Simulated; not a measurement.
Geometry relaxation of Pt16HBr (part 1 of 3)

The run: geometry relaxation of Pt16HBr (slab, 18 atoms in the cell). Method and program: DFT PBE, scalar-relativistic, plane waves, PAW, no spin polarisation.

The structure derives from an entry of the Crystallography Open Database. The input holds or restrains some coordinates. It belongs to a series of runs on one base structure; here: 1 HBr a cell, inverted, over a top Pt site. Figures and captions count atoms from 1; the log counts them from 0 in places.

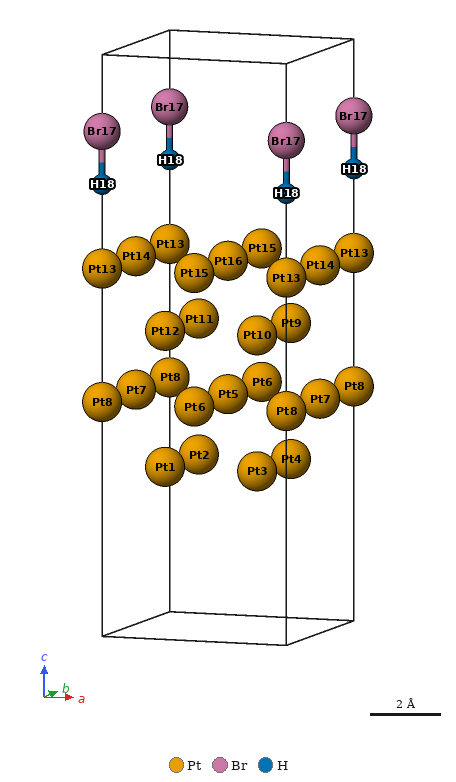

*The input geometry (ball-and-stick view of the cell of the calculation, with the vacuum cut short, seen slightly off an axis; atoms are numbered from 1 in the order of the input). An atom can appear more than once, as a periodic image.*

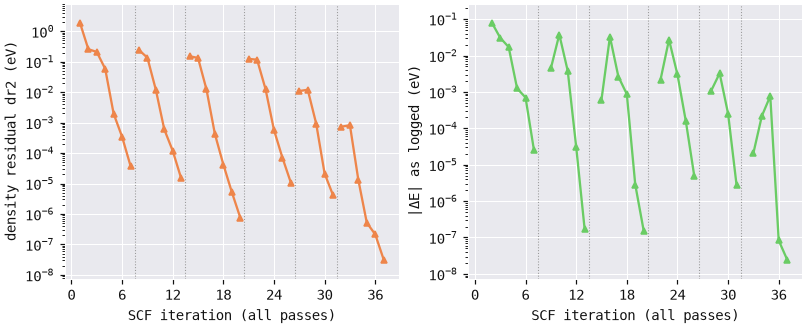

*Convergence of the self-consistent field: density residual dr2 and size of the energy change against the SCF iteration. The dotted lines part the SCF passes of the relaxation: geometry steps, rejected trials and re-solves on a re-selected basis.*

The 6 passes take 5 to 7 iterations each, 37 in all.

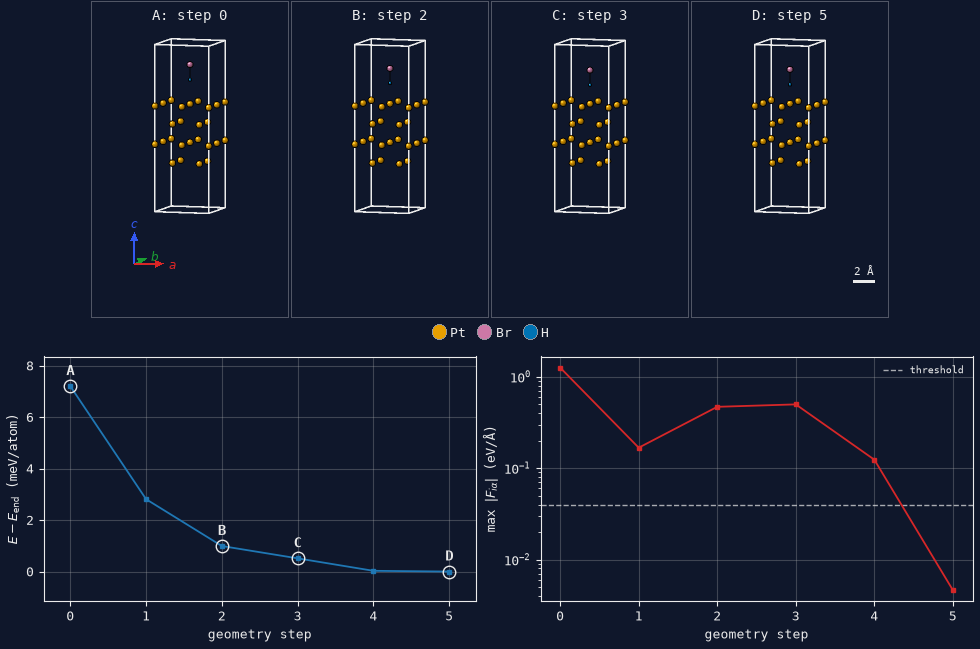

*Frames of the restrained relaxation (ball-and-stick view of the cell of the calculation, with the vacuum cut short (origin shifted), seen slightly off an axis) above the curves, on which the letters mark them (the first geometry is step 0 here and step 1 in the log).*

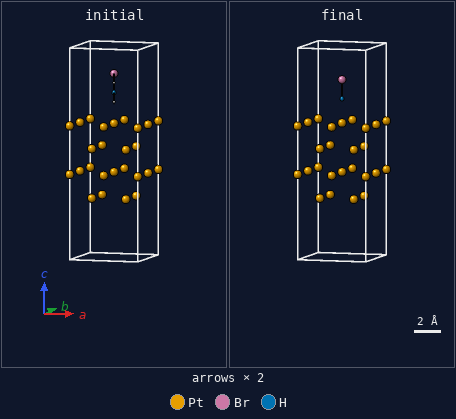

*Before (left) and after (right) the restrained relaxation, at one scale (ball-and-stick view of the cell of the calculation, with the vacuum cut short (origin shifted), seen slightly off an axis). The white arrows give the displacements, magnified 2 times.*

Over 5 geometry steps the energy falls by 7.2 meV per atom. The largest force component left free by the constraints goes from 1.3 to 0.0046 eV/Å. The atom that moves furthest is Br17 (0.49 Å). By element the largest moves are Br 0.49 Å, H 0.48 Å, Pt 0.03 Å. The lattice vectors keep their values. Distances before and after: Br17–H18 1.529 → 1.523 Å. (Atoms are counted from 1 in the order of the input.)

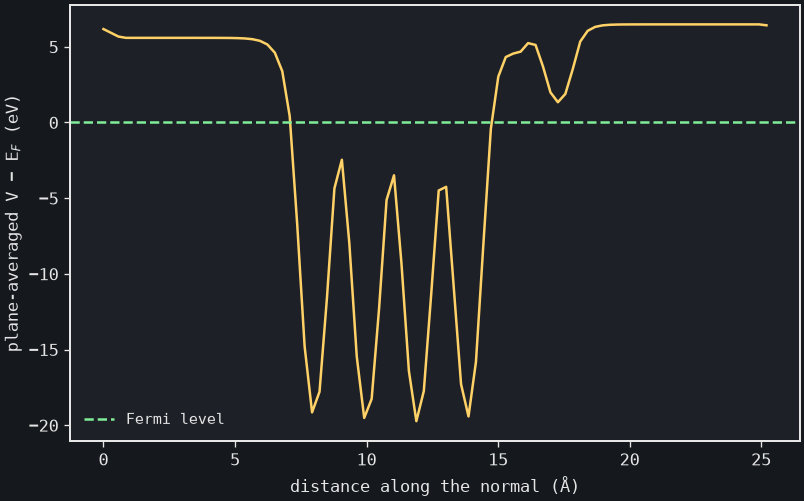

*Plane average of the electrostatic potential energy of an electron across the cell, from the Fermi level.*

The vacuum level lies 6.48 eV above the Fermi level on the upper side and 5.59 eV on the lower.

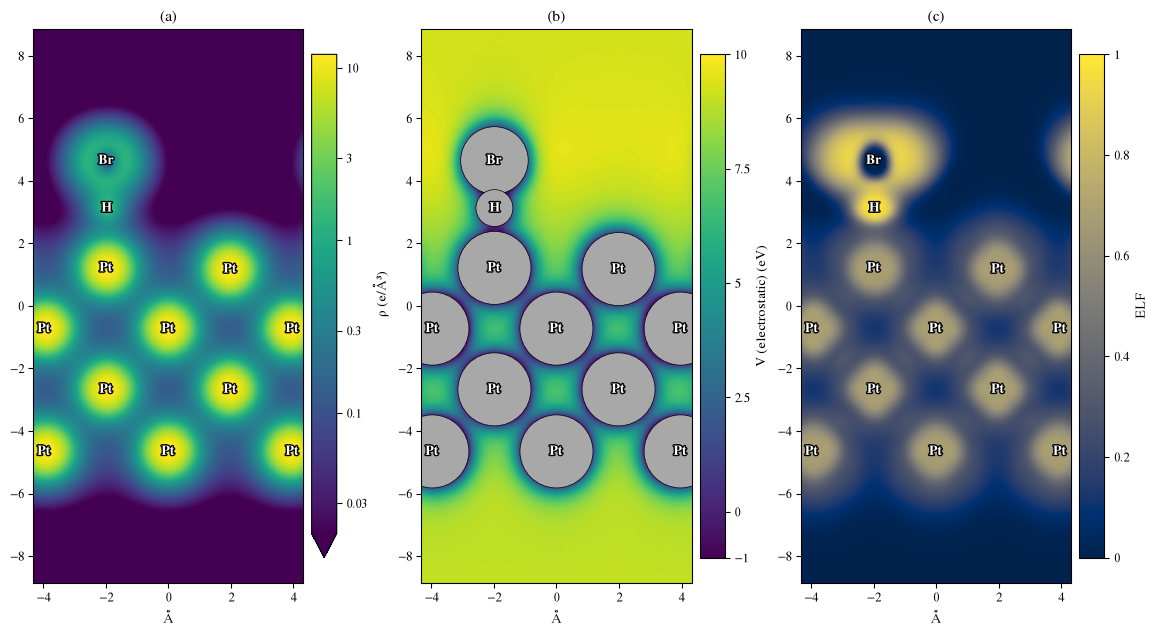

*(a) valence pseudo-density; (b) electrostatic potential energy of an electron; (c) ELF on the (110) plane of the calculation cell, a cut from vacuum to vacuum. Grey discs, where drawn, cover atomic cores.*

Pt–H (1.91 Å): ρ at the midpoint is about 1.1 e/Å³, with its minimum of 0.48 e/Å³ about 1.3 Å from Pt; the ELF climbs to about 0.95 towards the hydrogen. The density dies away to nearly zero in the vacuum. The strong features right at Pt lie inside the PAW spheres (semicore, d or f shells) and say nothing about bonding. In a PAW calculation such maps are meaningful between the atoms, not at the nuclei.

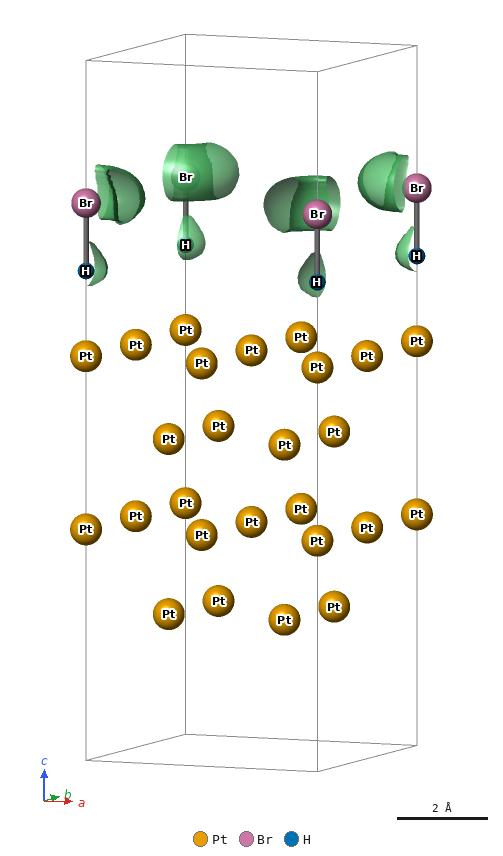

*Isosurface of the ELF at 0.85 (green), seen slightly off an axis. Only the valence region is drawn (cores and ρ < 0.01 e/Å³ removed). Sticks mark near contacts.*

Profiles from the grid: Br–H (1.52 Å): the ELF climbs to about 1 towards the hydrogen (a covalent bond by its length). Pt–H (1.91 Å): the ELF climbs to about 0.95 towards the hydrogen.

These pictures come from the run below.

The input:
```yaml
crystal:
  lattice:
    - [5.6145835603, 0.0, 0.0]
    - [0.0, 5.6145835603, 0.0]
    - [0.0, 0.0, 25.4841651636]
  atoms:
    - { symbol: Pt, position: [0.25, 0.25, 0.3139204266] }
    - { symbol: Pt, position: [0.25, 0.75, 0.3139204266] }
    - { symbol: Pt, position: [0.75, 0.25, 0.3139204266] }
    - { symbol: Pt, position: [0.75, 0.75, 0.3139204266] }
    - { symbol: Pt, position: [0.5, 0.5, 0.3918140928] }
    - { symbol: Pt, position: [0.5, 0.0, 0.3918140928] }
    - { symbol: Pt, position: [0.0, 0.5, 0.3918140928] }
    - { symbol: Pt, position: [0.0, 0.0, 0.3918140928] }
    - { symbol: Pt, position: [0.75, 0.75, 0.468045613] }
    - { symbol: Pt, position: [0.75, 0.25, 0.468045613] }
    - { symbol: Pt, position: [0.25, 0.75, 0.468045613] }
    - { symbol: Pt, position: [0.25, 0.25, 0.468045613] }
    - { symbol: Pt, position: [0.0, 0.0, 0.543027147] }
    - { symbol: Pt, position: [0.0, 0.5, 0.543027147] }
    - { symbol: Pt, position: [0.5, 0.0, 0.543027147] }
    - { symbol: Pt, position: [0.5, 0.5, 0.543027147] }
    - { symbol: Br, position: [0.0, 0.0, 0.6983785181] }
    - { symbol: H, position: [0.0, 0.0, 0.6383804765] }
basis:
  ecutwfc: 420
kpoints:
  mp_grid: { grid: [4, 4, 1] }
hamiltonian:
  xc: pbe
scf:
  occupations: { method: gaussian, width: 0.1 }
output:
  forces: true
  eigenvalues: true
  write_density: true
  write_potential: true
  elf: true
  volumetric_format: npy
relax:
  adjacent_minimum: "off"
  f_tol: 0.04
  max_steps: 100
  constraints: [{ sites: [0, 1, 2, 3, 4, 5, 6, 7] }]
efield:
  axis: 3
  dipole_correction: true
  ramp_width: 0.04
```

Launch command:
```bash
dft run input.yaml --threads 4 --pin off --max-ram 10240MiB --backend cpu --events-out ev --progress --plain --runs-dir out
```

What the program printed:
```
Engine: dft, x86_64-unknown-linux-gnu
Pseudopotentials: kind: paw
Pseudopotential: Pt, paw, valence charge 18, recommended cutoff 420 eV (normal), Pt.paw
Pseudopotential: Br, paw, valence charge 7, recommended cutoff 420 eV (normal), Br.paw
Pseudopotential: H, paw, valence charge 1, recommended cutoff 420 eV (normal), H.paw
Functional definition: PBE
  parameter kappa = 0.804
  parameter beta = 0.06672455060314922
  exchange = pbe_x(kappa = kappa, mu = beta*pi^2/3)
  correlation = pbe_c(beta = beta)
Crystal: 18 atoms, lattice volume = 803.351 Å³
Basis set: ecut = 420 eV, 15705 PW (Γ), exchange–correlation on 80×80×360 points (8 copies of the dense FFT grid, shifted against one another)
Bands: 178, of which v1, the nominal top of the filled ones, is band 148 counted from 1 (147 counted from 0)
Symmetry: 8 space group operations
Space group: P4mm (ITA 99), of the structure as read, at distance tolerance 9.3e-5 Å
k-points: 6 of 16
Non-local potential: Pt, projectors of the file, l = 0: 3, l = 1: 2, l = 2: 2, l = 3: 1
Non-local potential: Br, projectors of the file, l = 0: 2, l = 1: 2, l = 2: 2
Non-local potential: H, projectors of the file, l = 0: 2, l = 1: 1
PAW form: soft (Blöchl's): semilocal exchange-correlation on the pseudo side does not see the compensation charge
PAW one-centre angular grid: Pt, 590 points (default); XC on 64 Gauss nodes
PAW one-centre angular grid: Br, 110 points (default); XC on 64 Gauss nodes
PAW one-centre angular grid: H, 110 points (default); XC on 64 Gauss nodes
Initial density: superposition of atomic densities (neutral atoms: chi_scale 0, normalization atom), corrected by the library's trained network
Initial wavefunctions: pseudopotential atomic-orbital guess
Functional: x = pbe(κ = 0.804, μ = 0.2195149727645171), c = pbe(β = 0.06672455060314922)
SCF iter   1: F=—  HF=-203160.518516 eV  |F-HF|=—  |Δ(HF+E_count)|=         —  Δρ=8.23e-3  dr2=1.93e0  ethr=1.77e-3  p=-0.051 e·Å  D=-1.15e-2 V/Å  ΔV_dip=0.29 eV  dr2_dipole=1.80e-3  V_vac-E_F(+/−)=5.51/5.22 eV  ⟨swp⟩=7.8  Hψ=4615  notcnv=0  defer=26
efield: sawtooth ramp at fractional position 0.9861 (placed from the atoms, in the widest stretch of the axis that holds none; the zero of the levels goes with the place), width 0.0400; the density the first Hamiltonian is built on has a dipole p = -0.051 e·Å; the dipole correction subtracts the counter field D = -1.15e-2 V/Å, which shifts the + side's vacuum level by +0.29 eV against the − side's; the planar-averaged density in the ramp window peaks in size at 1.5e-5 e/Å³
preconditioner: auto → LDOS  [metal: Δε(μ)=0.040 eV  Ē_g=7.054 eV  σ=0.100 eV  W_gap=0.22  n_scr=158 (ndim 8)  ℏωp=17.0 eV  f_vac=0.590  D(μ)=26.61/eV (n_scr^D=182)  β→1.0]
SCF iter   2: F=—  HF=-203160.437900 eV  |F-HF|=—  |Δ(HF+E_count)|=   8.06e-2  Δρ=4.54e-3  dr2=2.58e-1  ethr=6.51e-4  p=-0.177 e·Å  D=-3.99e-2 V/Å  ΔV_dip=1.02 eV  dr2_dipole=2.35e-4  V_vac-E_F(+/−)=6.62/5.61 eV  ⟨swp⟩=2.0  Hψ=1627  notcnv=0  defer=110
SCF iter   3: F=—  HF=-203160.407199 eV  |F-HF|=—  |Δ(HF+E_count)|=   3.07e-2  Δρ=1.71e-3  dr2=2.09e-1  ethr=8.71e-5  p=-0.152 e·Å  D=-3.43e-2 V/Å  ΔV_dip=0.87 eV  dr2_dipole=3.87e-4  V_vac-E_F(+/−)=6.34/5.47 eV  ⟨swp⟩=3.0  Hψ=1985  notcnv=0  defer=110
SCF iter   4: F=—  HF=-203160.390137 eV  |F-HF|=—  |Δ(HF+E_count)|=   1.71e-2  Δρ=9.75e-4  dr2=5.84e-2  ethr=7.06e-5  p=-0.156 e·Å  D=-3.51e-2 V/Å  ΔV_dip=0.89 eV  dr2_dipole=2.26e-4  V_vac-E_F(+/−)=6.43/5.54 eV  ⟨swp⟩=1.0  Hψ=1185  notcnv=0  defer=97
SCF iter   5: F=—  HF=-203160.388892 eV  |F-HF|=—  |Δ(HF+E_count)|=   1.25e-3  Δρ=3.18e-4  dr2=1.96e-3  ethr=1.97e-5  p=-0.161 e·Å  D=-3.62e-2 V/Å  ΔV_dip=0.92 eV  dr2_dipole=7.83e-6  V_vac-E_F(+/−)=6.49/5.57 eV  ⟨swp⟩=2.0  Hψ=1317  notcnv=0  defer=97
SCF iter   6: F=—  HF=-203160.388190 eV  |F-HF|=—  |Δ(HF+E_count)|=   7.02e-4  Δρ=1.15e-4  dr2=3.43e-4  ethr=6.61e-7  p=-0.162 e·Å  D=-3.65e-2 V/Å  ΔV_dip=0.93 eV  dr2_dipole=3.61e-6  V_vac-E_F(+/−)=6.50/5.57 eV  ⟨swp⟩=2.5  Hψ=1700  notcnv=0  defer=95
SCF iter   7: F=-203160.388137 eV  HF=-203160.388165 eV  |F-HF|=2.83e-5  |Δ(HF+E_count)|=   2.50e-5  Δρ=4.23e-5  dr2=3.81e-5  ethr=1.35e-8  p=-0.161 e·Å  D=-3.63e-2 V/Å  ΔV_dip=0.93 eV  dr2_dipole=1.47e-7  V_vac-E_F(+/−)=6.50/5.57 eV  ⟨swp⟩=35.0  Hψ=13813  notcnv=0
SCF 1 converged in 7 iterations: F = -203160.388137 eV  dr2 = 3.81e-5
  greatest PAW one-centre occupation: 1.000 electrons in one spin orbital (limit 2), on the Pt atom at site 11 (counted from 0), in its partial waves of l = 0
relax step   1: F+E_penalty+E_count = -203160.38813674 eV  Δ(F+E_penalty+E_count) = +0.000e0 eV  max|allowed force component| = 1.257e0 eV/Å  Δτ_max = 0.0000 Å  (7 SCF iters, dr2 threshold 4.00e-5 eV, accepted)
Initial density: handed on by an earlier stage of this run
Initial wavefunctions: those handed on with the density
iter 1 solved again at ethr=7.98e-5 eV; its pass at ethr=3.10e-3 eV (dr2=2.36e-1 eV) is discarded
```

Timing: the PBE relaxation behind this (18 atoms in its input) took 76 s of wall time on 4 threads of Intel Xeon 6975P-C (Granite Rapids), with a peak memory of 2.6 GiB. The host was shared with other jobs. The program was a development build.
